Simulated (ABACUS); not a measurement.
Band-structure run, with input and output: Ir

Ir (Fm-3m, 1 atom in the cell), computed with Kohn-Sham DFT of a periodic cell, revTPSS, SG15 ONCV 1.2 PBE, no spin polarisation (ABACUS 3.10.1).

The structure derives from an entry of the Crystallography Open Database. It belongs to a series of runs on one base structure; here: bands on the converged density.

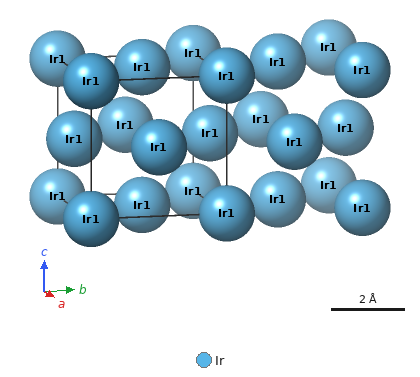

Figure 1. The input geometry (spheres-only view of the cell 4 times as large as that of the calculation, set on its symmetry axes, repeated 1 × 2 × 1, seen slightly off an axis; atoms are numbered from 1 in the order of the input).

**Key numbers**

| quantity | value |
| --- | --- |
| outcome | converged |
| space group (tolerance 0.01 Å) | Fm-3m (225) |
| electrons treated | 17 |
| Fermi energy of the self-consistent step | 25.997 eV |
| hardware | 4 threads of AMD EPYC (Zen 3), 16 GiB of memory available, shared host |
| wall time | 20 s (CPU time 74 s) |
| peak memory | 0.32 GiB |

Spin–orbit coupling is left out, which matters for Ir.

**The input**
```
INPUT_PARAMETERS
suffix              Ir
calculation         nscf
basis_type          pw
pseudo_dir          ./
symmetry            -1
dft_functional      MGGA_X_REVTPSS+MGGA_C_REVTPSS
ecutwfc             79.0
pseudo_rcut         10
nspin               1
nbands              19
ks_solver           dav
smearing_method     fd
smearing_sigma      0.00367493
scf_thr             1e-08
scf_nmax            100
mixing_type         broyden
mixing_beta         0.7
mixing_tau          1
init_chg            file
pw_diag_thr         1e-07
out_band            1
kpar                4
```

**File STRU**
```
ATOMIC_SPECIES
Ir 192.2170 Ir_ONCV_PBE-1.2.upf

LATTICE_CONSTANT
1.8897261246

LATTICE_VECTORS
0.0000000000 1.9156000000 1.9156000000
1.9156000000 0.0000000000 1.9156000000
1.9156000000 1.9156000000 0.0000000000

ATOMIC_POSITIONS
Direct

Ir
0.0
1
0.0000000000 0.0000000000 0.0000000000 1 1 1
```

**File KPT**
```
K_POINTS
12
Line
0.00000000 0.00000000 0.00000000 10 // G
0.50000000 0.00000000 0.50000000 10 // X
0.50000000 0.25000000 0.75000000 10 // W
0.37500000 0.37500000 0.75000000 10 // K
0.00000000 0.00000000 0.00000000 10 // G
0.50000000 0.50000000 0.50000000 10 // L
0.62500000 0.25000000 0.62500000 10 // U
0.50000000 0.25000000 0.75000000 10 // W
0.50000000 0.50000000 0.50000000 10 // L
0.37500000 0.37500000 0.75000000 1 // K
0.62500000 0.25000000 0.62500000 10 // U
0.50000000 0.00000000 0.50000000 1 // X
```

Launch command:
```bash
OMP_NUM_THREADS=1 mpirun -np 4 abacus > log
```

**What the program printed**
```
ABACUS v3.10.1

               Atomic-orbital Based Ab-initio Computation at UStc

 ------------------------------------------------------------------------------------

 READING GENERAL INFORMATION
                           global_out_dir = OUT.Ir/
                           global_in_card = INPUT
                               pseudo_dir = ./
                              orbital_dir =
                                    DSIZE = 4
                                    GSIZE = 1

 READING UNITCELL INFORMATION
                                    ntype = 1
                  lattice constant (Bohr) = 1.88973
              lattice constant (Angstrom) = 1

 READING ATOM TYPE 1
                               atom label = Ir
                      L=0, number of zeta = 1
                      L=1, number of zeta = 1
                      L=2, number of zeta = 1
             number of atom for this type = 1

                        TOTAL ATOM NUMBER = 1
DIRECT COORDINATES
    atom                   x                   y                   z     mag                  vx                  vy                  vz
taud_Ir1            0.0000000000        0.0000000000        0.0000000000  0.0000        0.0000000000        0.0000000000        0.0000000000

                          Volume (Bohr^3) = 94.8727
                             Volume (A^3) = 14.0587

 Lattice vectors: (Cartesian coordinate: in unit of a_0)
                   +0             +1.9156             +1.9156
              +1.9156                  +0             +1.9156
              +1.9156             +1.9156                  +0
 Reciprocal vectors: (Cartesian coordinate: in unit of 2 pi/a_0)
            -0.261015           +0.261015           +0.261015
            +0.261015           -0.261015           +0.261015
            +0.261015           +0.261015           -0.261015
 The esolver type has been set to : ksdft_pw

                PAO radial cut off (Bohr) = 10

 Read in pseudopotential file is Ir_ONCV_PBE-1.2.upf
                     pseudopotential type = NC
          exchange-correlation functional = PBE
                 nonlocal core correction = 0
                        valence electrons = 17
                                     lmax = 3
                           number of zeta = 0
                     number of projectors = 8
                           L of projector = 0
                           L of projector = 0
                           L of projector = 1
                           L of projector = 1
                           L of projector = 2
                           L of projector = 2
                           L of projector = 3
                           L of projector = 3
 XC functional updated to : MGGA_X_REVTPSS+MGGA_C_REVTPSS
          exchange-correlation functional = MGGA_X_REVTPSS+MGGA_C_REVTPSS
     initial pseudo atomic orbital number = 0

 SETUP THE ELECTRONS NUMBER
            electron number of element Ir = 17
      total electron number of element Ir = 17
            AUTOSET number of electrons:  = 17
                           occupied bands = 9
                                   NBANDS = 19
                                   NLOCAL = 9

%%%%%%%%%%%%%%%%%%%%%%%%%%%%%%%%%%%%%%%%%%%%%%%%%%%%%%%%%%%%%%%%%%%%%%%%%%%%%%%%%%%%%%%%%%%%%%%%%%%%%%%%%%
 Warning: the number of valence electrons in pseudopotential > 9 for Ir: [Xe] 4f14 5d7 6s2
 Pseudopotentials with additional electrons can yield (more) accurate outcomes, but may be less efficient.
 If you're confident that your chosen pseudopotential is appropriate, you can safely ignore this warning.
%%%%%%%%%%%%%%%%%%%%%%%%%%%%%%%%%%%%%%%%%%%%%%%%%%%%%%%%%%%%%%%%%%%%%%%%%%%%%%%%%%%%%%%%%%%%%%%%%%%%%%%%%%

 SETUP THE PLANE WAVE BASIS
 energy cutoff for charge/potential (unit:Ry) = 316
            fft grid for charge/potential = [ 30, 30, 30 ]
                        fft grid division = [ 1, 1, 1 ]
        big fft grid for charge/potential = [ 30, 30, 30 ]
                                     nbxx = 27000
                                     nrxx = 27000

 SETUP PLANE WAVES FOR CHARGE/POTENTIAL
                    number of plane waves = 9089
                         number of sticks = 583

 PARALLEL PW FOR CHARGE/POTENTIAL
     PROC   COLUMNS(POT)             PW
        1            583           9089
 --------------- sum -------------------
        1            583           9089
                            number of |g| = 142
                                  max |g| = 28.5459
                                  min |g| = 0

----------- Double Check Mixing Parameters Begin ------------
mixing_type: broyden
mixing_beta: 0.7
mixing_gg0: 1
mixing_gg0_min: 0.1
mixing_ndim: 8
----------- Double Check Mixing Parameters End ------------

 SETUP K-POINTS
                                    nspin = 1
                                   nkstot = 102
K-POINTS DIRECT COORDINATES
 KPOINTS    DIRECT_X    DIRECT_Y    DIRECT_Z  WEIGHT
       1  0.00000000  0.00000000  0.00000000  1.0000
       2  0.05000000  0.00000000  0.05000000  1.0000
       3  0.10000000  0.00000000  0.10000000  1.0000
       4  0.15000000  0.00000000  0.15000000  1.0000
       5  0.20000000  0.00000000  0.20000000  1.0000
       6  0.25000000  0.00000000  0.25000000  1.0000
       7  0.30000000  0.00000000  0.30000000  1.0000
       8  0.35000000  0.00000000  0.35000000  1.0000
       9  0.40000000  0.00000000  0.40000000  1.0000
      10  0.45000000  0.00000000  0.45000000  1.0000
      11  0.50000000  0.00000000  0.50000000  1.0000
      12  0.50000000  0.02500000  0.52500000  1.0000
      13  0.50000000  0.05000000  0.55000000  1.0000
      14  0.50000000  0.07500000  0.57500000  1.0000
      15  0.50000000  0.10000000  0.60000000  1.0000
      16  0.50000000  0.12500000  0.62500000  1.0000
      17  0.50000000  0.15000000  0.65000000  1.0000
      18  0.50000000  0.17500000  0.67500000  1.0000
      19  0.50000000  0.20000000  0.70000000  1.0000
      20  0.50000000  0.22500000  0.72500000  1.0000
      21  0.50000000  0.25000000  0.75000000  1.0000
      22  0.48750000  0.26250000  0.75000000  1.0000
      23  0.47500000  0.27500000  0.75000000  1.0000
      24  0.46250000  0.28750000  0.75000000  1.0000
      25  0.45000000  0.30000000  0.75000000  1.0000
      26  0.43750000  0.31250000  0.75000000  1.0000
      27  0.42500000  0.32500000  0.75000000  1.0000
      28  0.41250000  0.33750000  0.75000000  1.0000
      29  0.40000000  0.35000000  0.75000000  1.0000
      30  0.38750000  0.36250000  0.75000000  1.0000
[... 72 further k points ...]

           k-point number in this process = 26
       minimum distributed K point number = 25

[... K-POINTS CARTESIAN COORDINATES: 26 rows ...]

[... K-POINTS DIRECT COORDINATES: 26 rows ...]

 SETUP PLANE WAVES FOR WAVE FUNCTIONS
     energy cutoff for wavefunc (unit:Ry) = 79
              fft grid for wave functions = [ 30, 30, 30 ]
                    number of plane waves = 1471
                         number of sticks = 169

 PARALLEL PW FOR WAVE FUNCTIONS
     PROC   COLUMNS(POT)             PW
        1            169           1471
 --------------- sum -------------------
        1            169           1471

 SETUP NONLOCAL PSEUDOPOTENTIALS IN PLANE WAVE BASIS
 Ir non-local projectors:
 projector 1 L=0
 projector 2 L=0
 projector 3 L=1
 projector 4 L=1
 projector 5 L=2
 projector 6 L=2
 projector 7 L=3
 projector 8 L=3
      TOTAL NUMBER OF NONLOCAL PROJECTORS = 32

 Init Non-Local PseudoPotential table :
 Init Non-Local-Pseudopotential done.

                                     npwx = 1139

 -------------------------------------------
 NONSELF-CONSISTENT
 -------------------------------------------
                                 init_chg = file
 try to read charge from file
 Read in the charge density: OUT.Ir//Ir-CHARGE-DENSITY.restart
 try to read kinetic energy density from file
 Read in the kinetic energy density: OUT.Ir//Ir-TAU-DENSITY.restart

 PW ALGORITHM --------------- ION=   1  ELEC=   1--------------------------------
 k(1/102) Iter steps (avg)=15 threshold=1e-07
 k(2/102) Iter steps (avg)=16 threshold=1e-07
 k(3/102) Iter steps (avg)=12 threshold=1e-07
 k(4/102) Iter steps (avg)=17 threshold=1e-07
 k(5/102) Iter steps (avg)=21 threshold=1e-07
 k(6/102) Iter steps (avg)=19 threshold=1e-07
 k(7/102) Iter steps (avg)=14 threshold=1e-07
 k(8/102) Iter steps (avg)=20 threshold=1e-07
 k(9/102) Iter steps (avg)=20 threshold=1e-07
 k(10/102) Iter steps (avg)=19 threshold=1e-07
 k(11/102) Iter steps (avg)=19 threshold=1e-07
 k(12/102) Iter steps (avg)=19 threshold=1e-07
 k(13/102) Iter steps (avg)=21 threshold=1e-07
 k(14/102) Iter steps (avg)=22 threshold=1e-07
 k(15/102) Iter steps (avg)=23 threshold=1e-07
 k(16/102) Iter steps (avg)=23 threshold=1e-07
 k(17/102) Iter steps (avg)=23 threshold=1e-07
 k(18/102) Iter steps (avg)=22 threshold=1e-07
 k(19/102) Iter steps (avg)=22 threshold=1e-07
 k(20/102) Iter steps (avg)=20 threshold=1e-07
 k(21/102) Iter steps (avg)=20 threshold=1e-07
 k(22/102) Iter steps (avg)=19 threshold=1e-07
 k(23/102) Iter steps (avg)=19 threshold=1e-07
 k(24/102) Iter steps (avg)=20 threshold=1e-07
 k(25/102) Iter steps (avg)=20 threshold=1e-07
 k(26/102) Iter steps (avg)=19 threshold=1e-07
[... levels at 26 k points of this process ...]

 Density error is 0.00000000000
                          Error Threshold = 1.00000000000e-07
----------------------------------------------------------
     Energy           Rydberg                 eV
----------------------------------------------------------
 E_KohnSham     -212.1997553260      -2887.1257866392
 E_KS(sigma->0) -212.1990776842      -2887.1165668500
 E_Harris       -212.1997553260      -2887.1257866392
 E_band         -6.1166051232        -83.2206820919
 E_one_elec     -38.0433605269       -517.6064742344
 E_Hartree      29.7644460885        404.9660646170
 E_xc           -20.9029091622       -284.3986693827
 E_Ewald        -183.0165764418      -2490.0682680607
 E_entropy(-TS) -0.0013552835        -0.0184395784
 E_descf        0.0000000000         0.0000000000
 E_exx          0.0000000000         0.0000000000
 E_Fermi        1.9561880076         26.6153032630
----------------------------------------------------------

 charge density convergence is achieved
 final etot is -2887.1257866 eV
 EFERMI = 26.615303263 eV

 STATE ENERGY(eV) AND OCCUPATIONS    NSPIN == 1
 1/26 kpoint (Cartesian) = 0.0000 0.0000 0.0000 (1139 pws)
       1       -67.4561      0.0196078
       2       -23.7855      0.0196078
       3       -23.7855      0.0196078
       4       -23.7855      0.0196078
       5        14.6627      0.0196078
       6        22.0177      0.0196078
       7        22.0177      0.0196078
       8        22.0177      0.0196078
       9        24.7027      0.0196078
      10        24.7027      0.0196078
      11        39.3410        0.00000
      12        44.9689        0.00000
      13        44.9689        0.00000
      14        44.9689        0.00000
      15        50.1849        0.00000
      16        59.8294        0.00000
      17        59.8294        0.00000
      18        59.8294        0.00000
      19        63.3013        0.00000

 2/26 kpoint (Cartesian) = 0.0000 0.026101 0.0000 (1119 pws)
       1       -67.4538      0.0196078
       2       -23.8055      0.0196078
       3       -23.7929      0.0196078
       4       -23.7929      0.0196078
       5        14.8135      0.0196078
       6        21.8981      0.0196078
       7        22.1025      0.0196078
       8        22.1025      0.0196078
       9        24.5656      0.0196078
      10        24.7472      0.0196078
      11        39.6086        0.00000
      12        44.5390        0.00000
      13        45.0515        0.00000
      14        45.0515        0.00000
      15        51.1279        0.00000
      16        58.3359        0.00000
      17        58.3359        0.00000
      18        59.8817        0.00000
      19        61.8324        0.00000

 3/26 kpoint (Cartesian) = 0.0000 0.052203 0.0000 (1139 pws)
       1       -67.4474      0.0196078
       2       -23.8630      0.0196078
       3       -23.8145      0.0196078
       4       -23.8145      0.0196078
       5        15.2546      0.0196078
       6        21.5659      0.0196078
       7        22.3554      0.0196078
       8        22.3554      0.0196078
       9        24.1832      0.0196078
      10        24.8781      0.0196078
      11        40.3794        0.00000
      12        43.8214        0.00000
      13        45.2490        0.00000
      14        45.2490        0.00000
      15        53.3520        0.00000
      16        55.9885        0.00000
      17        55.9885        0.00000
      18        58.8890        0.00000
      19        60.0384        0.00000

 4/26 kpoint (Cartesian) = 0.0000 0.078304 0.0000 (1138 pws)
       1       -67.4374      0.0196078
       2       -23.9515      0.0196078
       3       -23.8479      0.0196078
       4       -23.8479      0.0196078
       5        15.9477      0.0196078
       6        21.0875      0.0196078
       7        22.7716      0.0196078
       8        22.7716      0.0196078
       9        23.6430      0.0196078
      10        25.0869      0.0196078
      11        41.5723        0.00000
      12        43.3376        0.00000
      13        45.3677        0.00000
      14        45.3677        0.00000
      15        53.9387        0.00000
      16        53.9387        0.00000
      17        55.5179        0.00000
      18        56.3168        0.00000
      19        60.2988        0.00000

 5/26 kpoint (Cartesian) = 0.0000 0.10441 0.0000 (1130 pws)
       1       -67.4248      0.0196078
       2       -24.0608      0.0196078
       3       -23.8898      0.0196078
       4       -23.8898      0.0196078
       5        16.8070      0.0196078
       6        20.5390      0.0196078
       7        23.0981      0.0196078
       8        23.3418      0.0196078
       9        23.3418      0.0196078
      10        25.3590      0.0196078
      11        43.0819        0.00000
      12        43.1922        0.00000
      13        45.0016        0.00000
      14        45.0016        0.00000
      15        52.2466        0.00000
      16        52.7669        0.00000
      17        52.7669        0.00000
      18        59.5442        0.00000
      19        60.6632        0.00000

 6/26 kpoint (Cartesian) = 0.0000 0.13051 0.0000 (1118 pws)
       1       -67.4108      0.0196078
       2       -24.1793      0.0196078
       3       -23.9361      0.0196078
       4       -23.9361      0.0196078
       5        17.6489      0.0196078
       6        19.9872      0.0196078
       7        22.7967      0.0196078
       8        24.0497      0.0196078
       9        24.0497      0.0196078
      10        25.6735      0.0196078
      11        43.2978        0.00000
      12        43.8482        0.00000
      13        43.8482        0.00000
      14        44.7932        0.00000
      15        49.0853        0.00000
      16        52.8455        0.00000
      17        52.8455        0.00000
      18        59.2886        0.00000
      19        61.1358        0.00000

[... levels at 20 further k points ...]

 --------------------------------------------
 !FINAL_ETOT_IS -2887.125786639211 eV
 --------------------------------------------

 Output bands in file: OUT.Ir/BANDS_1.dat
```

**Standard output**
```
ABACUS v3.10.1

               Atomic-orbital Based Ab-initio Computation at UStc

 dft_functional readin is: MGGA_X_REVTPSS+MGGA_C_REVTPSS
 dft_functional in pseudopot file is: PBE
 Please make sure this is what you need

%%%%%%%%%%%%%%%%%%%%%%%%%%%%%%%%%%%%%%%%%%%%%%%%%%%%%%%%%%%%%%%%%%%%%%%%%%%%%%%%%%%%%%%%%%%%%%%%%%%%%%%%%
 Warning: the number of valence electrons in pseudopotential > 9 for Ir: [Xe] 4f14 5d7 6s2
 Pseudopotentials with additional electrons can yield (more) accurate outcomes, but may be less efficient.
 If you're confident that your chosen pseudopotential is appropriate, you can safely ignore this warning.
%%%%%%%%%%%%%%%%%%%%%%%%%%%%%%%%%%%%%%%%%%%%%%%%%%%%%%%%%%%%%%%%%%%%%%%%%%%%%%%%%%%%%%%%%%%%%%%%%%%%%%%%%

 UNIFORM GRID DIM        : 30 * 30 * 30
 UNIFORM GRID DIM(BIG)   : 30 * 30 * 30
func,idMGGA_X_REVTPSS 212
func,idMGGA_C_REVTPSS 241
 ---------------------------------------------------------
 ---------------------------------------------------------
 SPIN    KPOINTS         PROCESSORS  THREADS
 1       102             4           4
 ---------------------------------------------------------
 Use plane wave basis
 ---------------------------------------------------------
 ELEMENT NATOM       XC
 Ir      1
 ---------------------------------------------------------
 Initial plane wave basis and FFT box
 ---------------------------------------------------------
 -------------------------------------------
 NONSELF-CONSISTENT :
 -------------------------------------------
 START CHARGE      : file
 ITER       ETOT/eV          EDIFF/eV         DRHO         DKIN     TIME/s
 DA1     -2.88712579e+03   0.00000000e+00   0.0000e+00   0.0000e+00  17.86
```
